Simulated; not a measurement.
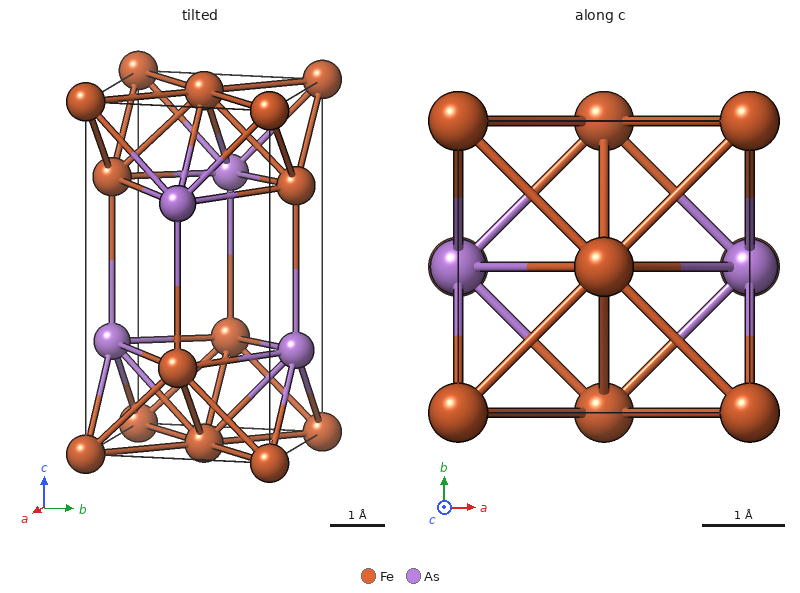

This ball-and-stick model is shown slightly off an axis and along the c axis. Lines trace the edges of the conventional unit cell. Cell: a = 3.58 Å, b = 3.58 Å, c = 6.70 Å, α = 90.00°, β = 90.00°, γ = 90.00°.

The initial geometry was a structure as deposited in the Crystallography Open Database, with elements exchanged, so it need not be a known form of the compound. The cell was then strained or its atoms displaced on purpose. It was run through an electronic-structure code as a DFT input.

Q: Describe the crystal.

A: It has the composition Fe2As. It belongs to space group P4/nmm (No. 129) and has a primitive tetragonal lattice. The cell holds 6 atoms (4 Fe, 2 As), Z = 2. Each As atom has nine Fe at about 2.5 to 3.1 Å around it. Fe takes two kinds of site: 2a with eight Fe and four As in a cuboctahedral arrangement (about 2.5 Å to Fe, 2.6 Å to As); 2c with five As and four Fe (about 2.5 to 3.1 Å to As, 2.5 Å to Fe). The bonds build a three-dimensional framework.

Calculation details: unnamed code, DFT PBEsol, scalar-relativistic, plane waves, PAW; a 420 eV plane-wave basis, a 10×10×6 k-point grid, Gaussian smearing of 0.1 eV, collinear spins.

Q: Which atoms carry magnetic moments in this run, and how do they order?

A: The state reached is ferromagnetic. Sizes: Fe 1.7 to 2.4 μB; net moment 8.1 μB in the run's cell of 6 atoms.

Q: What is the electronic character?

A: No gap: in this calculation bands cross the Fermi level.

Q: Can this geometry be taken as optimised?

A: No. The largest force is 0.25 eV/Å, on As. The pressure is -8.4 GPa, so the cell would contract. The stress isn't hydrostatic: its largest component is 12.2 GPa in size.

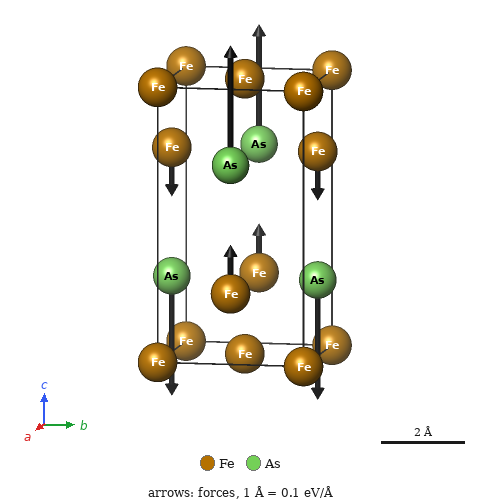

The forces as arrows. The run's cell of 6 atoms is drawn.

Timing: the PBEsol single point behind this (6 atoms in its input) took 54 s on one thread of Intel Xeon 6975P-C (Granite Rapids), with a peak memory of 0.91 GiB. The command was `dft run input.yaml --threads 1 --pin off --max-ram 2560MiB --backend cpu --events-out ev --progress --plain --runs-dir out`. The host was shared, and the program was a development build.
